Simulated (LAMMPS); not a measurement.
**Geometry relaxation of CdHg3Te4**

CdHg3Te4 (P-43m, 8 atoms in the cell), computed with classical potential CdTeZnSeHgS0.sw (style sw) (LAMMPS 22 Jul 2025 update 4).

The structure derives from a Materials Project entry. The geometry comes from this level: r2SCAN.

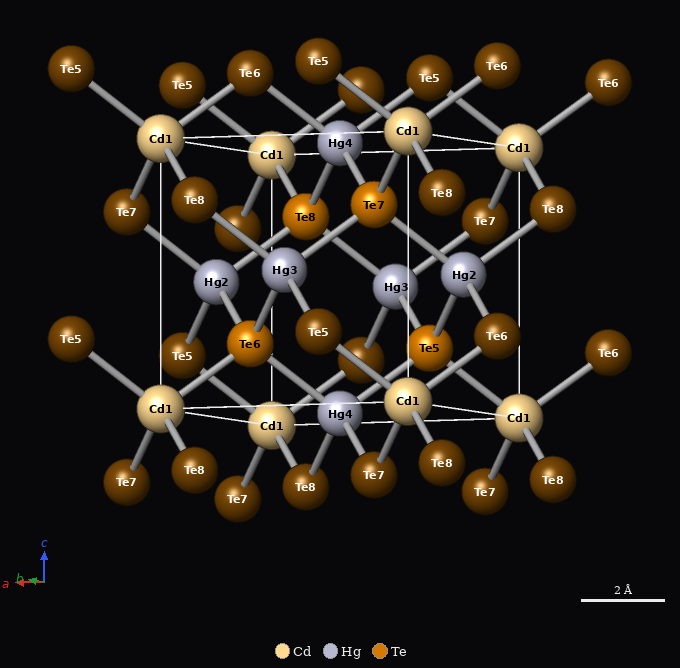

**Figure 1.** The starting structure (ball-and-stick view of the cell of the calculation, seen at an oblique angle; neighbours outside the cell are drawn fainter; atoms are numbered from 1 in the order of the input). An atom can appear more than once, as a periodic image. Near neighbours in the periodic cell (some may lie outside the picture): Cd has 4 Te at 2.84 Å; Hg has 4 Te at 2.85 Å; Te has 1 Cd at 2.84 Å and 3 Hg at 2.85 Å.

Input file:
```
units metal
boundary p p p
atom_style atomic
read_data data.lmp
pair_style sw
pair_coeff * * CdTeZnSeHgS0.sw Cd Hg Te
thermo_style custom step pe press pxx pyy pzz pyz pxz pxy vol fmax
thermo_modify format float %.8f
dump 1 all custom 10 dump.lmp id type x y z fx fy fz
dump_modify 1 sort id format float %.8f
thermo 10
fix 1 all box/relax tri 0.0 vmax 0.001
min_style cg
minimize 0.0 1.0e-6 400 4000
minimize 0.0 1.0e-6 400 4000
unfix 1
undump 1
write_dump all custom end.lmp id type x y z modify sort id format float %.8f
run 0
```

File data.lmp:
```
crystal

8 atoms
3 atom types

0.0 6.57129646 xlo xhi
0.0 6.57129646 ylo yhi
0.0 6.57129646 zlo zhi
0.00000000 -0.00000000 -0.00000000 xy xz yz

Masses

1 112.4140
2 200.5920
3 127.6000

Atoms

1 1 0.00000000 0.00000000 0.00000000
2 2 0.00000000 3.28564823 3.28564823
3 2 3.28564823 0.00000000 3.28564823
4 2 3.28564823 3.28564823 6.57129646
5 3 1.64024614 1.64024614 1.64024614
6 3 4.93105032 4.93105032 1.64024614
7 3 1.64024614 4.93105032 4.93105032
8 3 4.93105032 1.64024614 4.93105032
```

Launched with:
```bash
lmp -in in.lmp -log none -nocite
```

The program's output:
```
using 1 OpenMP thread(s) per MPI task
Reading data file ...
  triclinic box = (0 0 0) to (6.5712965 6.5712965 6.5712965) with tilt (0 -0 -0)
  1 by 1 by 1 MPI processor grid
  reading atoms ...
  8 atoms
  read_data CPU = 0.001 seconds
Neighbor list info ...
  max neighbors/atom: 2000, page size: 100000
  master list distance cutoff = 6.6320004
  ghost atom cutoff = 6.6320004
  binsize = 3.3160002, bins = 2 2 2
  1 neighbor lists, perpetual/occasional/extra = 1 0 0
  (1) pair sw, perpetual
      attributes: full, newton on
      pair build: full/bin/atomonly
      stencil: full/bin/3d
      bin: standard
Setting up cg style minimization ...
  Unit style    : metal
  Current step  : 0
WARNING: Energy due to 6 extra global DOFs will be included in minimizer energies
 (src/src/min.cpp:222)
Per MPI rank memory allocation (min/avg/max) = 4.083 | 4.083 | 4.083 Mbytes
   Step         PotEng         Press           Pxx            Pyy            Pzz            Pyz            Pxz            Pxy           Volume          Fmax
         0  -13.59403326 -19238.01404152 -19238.01404152 -19238.01404152 -19238.01404152 -0.00000156 -0.00000156 -0.00000156 283.76131083 0.04017568
        10  -13.66585133 -7787.61699439 -7787.61699439 -7787.61699439 -7787.61699439 -0.00000132 -0.00000132 -0.00000132 275.33331614 0.04231466
        20  -13.67989770 -0.07571442 -0.07571442 -0.07571442 -0.07571442 -0.00001029 -0.00001029 -0.00001029 270.15171092 0.00000028
        21  -13.67989770 0.00031277 0.00031277 0.00031277 0.00031277 -0.00000586 -0.00000586 -0.00000586 270.15166250 0.00000003
Loop time of 0.00136626 on 1 procs for 21 steps with 8 atoms

83.4% CPU use with 1 MPI tasks x 1 OpenMP threads

Minimization stats:
  Stopping criterion = force tolerance
  Energy initial, next-to-last, final =
      -13.594033259478   -13.679897703614  -13.6798977036151
  Force two-norm initial, final = 5.9031582 1.3576697e-07
  Force max component initial, final = 3.4072426 5.3609628e-08
  Final line search alpha, max atom move = 1 5.3609628e-08
  Iterations, force evaluations = 21 26

MPI task timing breakdown:
Section |  min time  |  avg time  |  max time  |%varavg| %total
---------------------------------------------------------------
Pair    | 0.00091867 | 0.00091867 | 0.00091867 |   0.0 | 67.24
Neigh   | 0          | 0          | 0          |   0.0 |  0.00
Comm    | 4.3013e-05 | 4.3013e-05 | 4.3013e-05 |   0.0 |  3.15
Output  | 0.00010946 | 0.00010946 | 0.00010946 |   0.0 |  8.01
Modify  | 0          | 0          | 0          |   0.0 |  0.00
Other   |            | 0.0002951  |            |       | 21.60

Nlocal:              8 ave           8 max           8 min
Histogram: 1 0 0 0 0 0 0 0 0 0
Nghost:            272 ave         272 max         272 min
Histogram: 1 0 0 0 0 0 0 0 0 0
Neighs:              0 ave           0 max           0 min
Histogram: 1 0 0 0 0 0 0 0 0 0
FullNghs:          272 ave         272 max         272 min
Histogram: 1 0 0 0 0 0 0 0 0 0

Total # of neighbors = 272
Ave neighs/atom = 34
Neighbor list builds = 0
Dangerous builds = 0
Setting up cg style minimization ...
  Unit style    : metal
  Current step  : 21
WARNING: Energy due to 6 extra global DOFs will be included in minimizer energies
 (src/src/min.cpp:222)
Per MPI rank memory allocation (min/avg/max) = 5.334 | 5.334 | 5.334 Mbytes
   Step         PotEng         Press           Pxx            Pyy            Pzz            Pyz            Pxz            Pxy           Volume          Fmax
        21  -13.67989770 0.00031277 0.00031277 0.00031277 0.00031277 -0.00000586 -0.00000586 -0.00000586 270.15166250 0.00000003
        22  -13.67989770 -0.00033669 -0.00033669 -0.00033669 -0.00033669 -0.00000066 -0.00000066 -0.00000066 270.15166291 0.00000003
Loop time of 0.000192543 on 1 procs for 1 steps with 8 atoms

100.2% CPU use with 1 MPI tasks x 1 OpenMP threads

Minimization stats:
  Stopping criterion = force tolerance
  Energy initial, next-to-last, final =
     -13.6798977036151  -13.6798977036151  -13.6798977036152
  Force two-norm initial, final = 1.3473913e-07 1.3377053e-07
  Force max component initial, final = 5.2738469e-08 5.677114e-08
  Final line search alpha, max atom move = 1 5.677114e-08
  Iterations, force evaluations = 1 2

MPI task timing breakdown:
Section |  min time  |  avg time  |  max time  |%varavg| %total
---------------------------------------------------------------
Pair    | 0.00010687 | 0.00010687 | 0.00010687 |   0.0 | 55.50
Neigh   | 0          | 0          | 0          |   0.0 |  0.00
Comm    | 5.13e-06   | 5.13e-06   | 5.13e-06   |   0.0 |  2.66
Output  | 0          | 0          | 0          |   0.0 |  0.00
Modify  | 0          | 0          | 0          |   0.0 |  0.00
Other   |            | 8.055e-05  |            |       | 41.83

Nlocal:              8 ave           8 max           8 min
Histogram: 1 0 0 0 0 0 0 0 0 0
Nghost:            272 ave         272 max         272 min
Histogram: 1 0 0 0 0 0 0 0 0 0
Neighs:              0 ave           0 max           0 min
Histogram: 1 0 0 0 0 0 0 0 0 0
FullNghs:          272 ave         272 max         272 min
Histogram: 1 0 0 0 0 0 0 0 0 0

Total # of neighbors = 272
Ave neighs/atom = 34
Neighbor list builds = 0
Dangerous builds = 0
WARNING: No fixes with time integration, atoms won't move
Setting up Verlet run ...
  Unit style    : metal
  Current step  : 22
  Time step     : 0.001
Per MPI rank memory allocation (min/avg/max) = 2.958 | 2.958 | 2.958 Mbytes
   Step         PotEng         Press           Pxx            Pyy            Pzz            Pyz            Pxz            Pxy           Volume          Fmax
        22  -13.67989770 -0.00033669 -0.00033669 -0.00033669 -0.00033669 -0.00000066 -0.00000066 -0.00000066 270.15166291 0.00000003
Loop time of 2.64e-06 on 1 procs for 0 steps with 8 atoms

75.8% CPU use with 1 MPI tasks x 1 OpenMP threads

MPI task timing breakdown:
Section |  min time  |  avg time  |  max time  |%varavg| %total
---------------------------------------------------------------
Pair    | 0          | 0          | 0          |   0.0 |  0.00
Neigh   | 0          | 0          | 0          |   0.0 |  0.00
Comm    | 0          | 0          | 0          |   0.0 |  0.00
Output  | 0          | 0          | 0          |   0.0 |  0.00
Modify  | 0          | 0          | 0          |   0.0 |  0.00
Other   |            | 2.64e-06   |            |       |100.00

Nlocal:              8 ave           8 max           8 min
Histogram: 1 0 0 0 0 0 0 0 0 0
Nghost:            272 ave         272 max         272 min
Histogram: 1 0 0 0 0 0 0 0 0 0
Neighs:              0 ave           0 max           0 min
Histogram: 1 0 0 0 0 0 0 0 0 0
FullNghs:          272 ave         272 max         272 min
Histogram: 1 0 0 0 0 0 0 0 0 0

Total # of neighbors = 272
Ave neighs/atom = 34
Neighbor list builds = 0
Dangerous builds = 0
```

Trajectory as extended XYZ (Å, eV, eV/Å), 5 frames, from step=0 to step=22:
```
8
Lattice="6.5713 0.0000 0.0000 0.0000 6.5713 0.0000 0.0000 0.0000 6.5713" Properties=species:S:1:pos:R:3:forces:R:3 step=0 energy=-13.59403 pressure_GPa=-1.92
Cd    0.0000    0.0000    0.0000    0.0000   0.0000   0.0000
Hg    0.0000    3.2856    3.2856    0.0000   0.0000   0.0000
Hg    3.2856    0.0000    3.2856    0.0000   0.0000   0.0000
Hg    3.2856    3.2856    0.0000    0.0000   0.0000   0.0000
Te    1.6402    1.6402    1.6402    0.0402   0.0402   0.0402
Te    4.9310    4.9310    1.6402   -0.0402  -0.0402   0.0402
Te    1.6402    4.9310    4.9310    0.0402  -0.0402  -0.0402
Te    4.9310    1.6402    4.9310   -0.0402   0.0402  -0.0402
8
Lattice="6.5056 0.0000 0.0000 0.0000 6.5056 0.0000 0.0000 0.0000 6.5056" Properties=species:S:1:pos:R:3:forces:R:3 step=10 energy=-13.66585 pressure_GPa=-0.78
Cd    0.0329    0.0329    0.0329    0.0000   0.0000   0.0000
Hg    0.0329    3.2856    3.2856    0.0000   0.0000   0.0000
Hg    3.2856    0.0329    3.2856    0.0000   0.0000   0.0000
Hg    3.2856    3.2856    0.0329    0.0000   0.0000   0.0000
Te    1.6569    1.6569    1.6569    0.0423   0.0423   0.0423
Te    4.9144    4.9144    1.6569   -0.0423  -0.0423   0.0423
Te    1.6569    4.9144    4.9144    0.0423  -0.0423  -0.0423
Te    4.9144    1.6569    4.9144   -0.0423   0.0423  -0.0423
8
Lattice="6.4645 0.0000 0.0000 0.0000 6.4645 0.0000 0.0000 0.0000 6.4645" Properties=species:S:1:pos:R:3:forces:R:3 step=20 energy=-13.67990 pressure_GPa=-0.00
Cd    0.0534    0.0534    0.0534    0.0000   0.0000   0.0000
Hg    0.0534    3.2856    3.2856    0.0000   0.0000   0.0000
Hg    3.2856    0.0534    3.2856    0.0000   0.0000   0.0000
Hg    3.2856    3.2856    0.0534    0.0000   0.0000   0.0000
Te    1.6721    1.6721    1.6721    0.0000   0.0000   0.0000
Te    4.8992    4.8992    1.6721    0.0000   0.0000   0.0000
Te    1.6721    4.8992    4.8992    0.0000   0.0000   0.0000
Te    4.8992    1.6721    4.8992    0.0000   0.0000   0.0000
8
Lattice="6.4645 0.0000 0.0000 0.0000 6.4645 0.0000 0.0000 0.0000 6.4645" Properties=species:S:1:pos:R:3:forces:R:3 step=21 energy=-13.67990 pressure_GPa=0.00
Cd    0.0534    0.0534    0.0534    0.0000   0.0000   0.0000
Hg    0.0534    3.2856    3.2856    0.0000   0.0000   0.0000
Hg    3.2856    0.0534    3.2856    0.0000   0.0000   0.0000
Hg    3.2856    3.2856    0.0534    0.0000   0.0000   0.0000
Te    1.6721    1.6721    1.6721    0.0000   0.0000   0.0000
Te    4.8992    4.8992    1.6721    0.0000   0.0000   0.0000
Te    1.6721    4.8992    4.8992    0.0000   0.0000   0.0000
Te    4.8992    1.6721    4.8992    0.0000   0.0000   0.0000
8
Lattice="6.4645 0.0000 0.0000 0.0000 6.4645 0.0000 0.0000 0.0000 6.4645" Properties=species:S:1:pos:R:3:forces:R:3 step=22 energy=-13.67990 pressure_GPa=-0.00
Cd    0.0534    0.0534    0.0534    0.0000   0.0000   0.0000
Hg    0.0534    3.2856    3.2856    0.0000   0.0000   0.0000
Hg    3.2856    0.0534    3.2856    0.0000   0.0000   0.0000
Hg    3.2856    3.2856    0.0534    0.0000   0.0000   0.0000
Te    1.6721    1.6721    1.6721    0.0000   0.0000   0.0000
Te    4.8992    4.8992    1.6721    0.0000   0.0000   0.0000
Te    1.6721    4.8992    4.8992    0.0000   0.0000   0.0000
Te    4.8992    1.6721    4.8992    0.0000   0.0000   0.0000
```

Results in brief:

- outcome: converged
- space group (tolerance 0.01 Å): P-43m (215)
- potential energy: −13.6799 eV
- pressure: 0.00 GPa
- final volume: 270.15 Å³
- final cell: a = 6.465 Å, b = 6.465 Å, c = 6.465 Å, α = 90.00°, β = 90.00°, γ = 90.00°
- hardware: 1 thread of AMD EPYC (Zen 3), 32 GiB of memory available, shared host
- peak memory: 0.028 GiB

Timing: the LAMMPS run behind this (8 atoms in its input) needed 0.35 s (wall time) on one thread of AMD EPYC 7R43 (Zen 3). The machine was shared with other jobs, which can slow a run.
